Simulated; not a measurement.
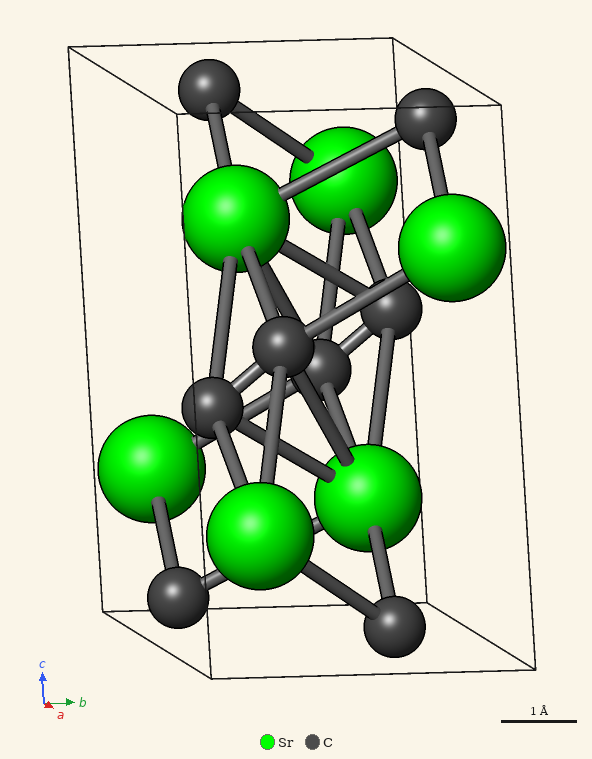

Crystal structure, ball-and-stick style, seen slightly off an axis. One conventional unit cell is framed, with atoms on its boundary repeated.

Give a description of the structure.

It has the composition SrC₂. The structure has C2/c (No. 15) symmetry and a base-centred monoclinic lattice. One cell contains 4 Sr, 8 C, 12 atoms in all. Sr is surrounded by ten C at about 2.7 to 3.2 Å. Each C atom is coordinated by five Sr and one C (about 2.7 to 3.2 Å to Sr, 1.3 Å to C). The bonds build a three-dimensional framework.

It goes back to a structure listed in the Materials Project. Earlier steps of the study may have refined or changed the cell and positions. A calculation with the program used it as input.

The r2SCAN+rVV10 single point behind this (6 atoms in its input) took 16 s of wall time on 2 threads of AMD EPYC 7R13 (Zen 3), with a peak memory of 0.88 GiB. The host was shared, so the time is rough. The program was a development build.
